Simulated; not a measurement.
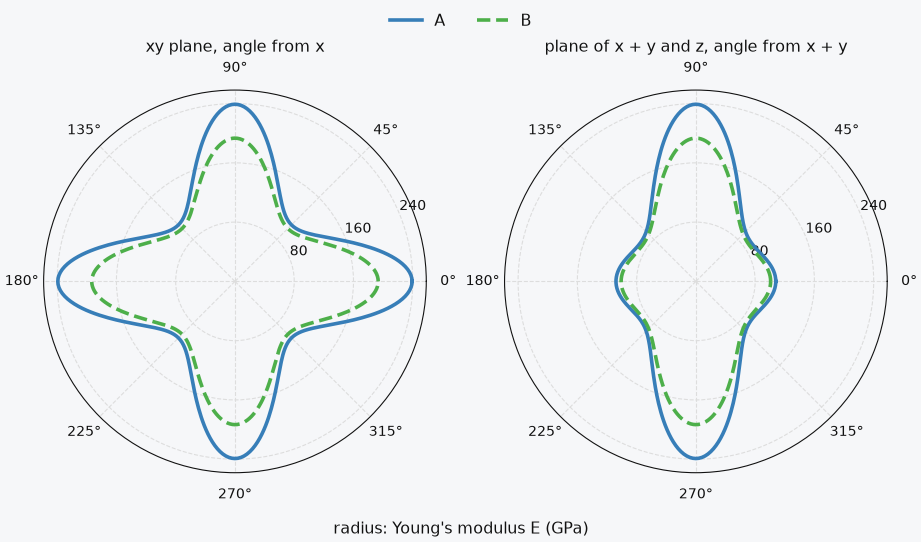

The figure compares two calculations of the directional Young's modulus. The first is for InP, space group Fm-3m (No. 225).

Starting cell:
```
CELL_PARAMETERS angstrom
0.00000 2.68363 2.68363
2.68363 0.00000 2.68363
2.68363 2.68363 0.00000
ATOMIC_POSITIONS crystal
In 0.00000 0.00000 0.00000
P 0.50000 0.50000 0.50000
```

Calculation: elastic stress-strain coefficients at zero temperature from small strains of the given cell, Voigt order xx yy zz yz xz xy, Cartesian axes of the cell vectors; plane waves with PAW datasets, Γ-centred k mesh. Level: PBEsol, no spin polarisation.

wave cutoff 420 eV; k mesh 14×14×14; occupations Fermi–Dirac; smearing width 0.15 eV; ions relaxed; strain amplitude 0.005.

In the second, the cell is compressed by 4.9 % in volume, to 18.38 Å³/atom.

Which of A and B is the second calculation, and what did the change do?

Answer. A. The bulk modulus rises from 107.0 to 133.0 GPa (+24 %), the shear modulus rises from 46.7 to 52.3 GPa (+12 %), the least Young's modulus over all directions rises from 87.0 to 91.2 GPa (+4.8 %) and the largest rises from 193.4 to 239.1 GPa (+24 %). The shift of the bulk modulus amounts to a pressure derivative K′ = −d ln K/d ln V of 4.34.

For both, limits of the calculation: metal sensitive to the k mesh.

Cost: of two timed runs behind this (PBEsol elastic-constant; inputs of 2 atoms), the shorter took 67 s of wall time and the longer 73 s, on one thread of Intel Xeon Platinum 8488C (Sapphire Rapids). Launch command: `dft run input.yaml --threads 1 --pin off --max-ram 3072MiB --backend cpu --events-out ev --progress --plain --runs-dir out`. The hosts were shared with other jobs. The program was a development build.
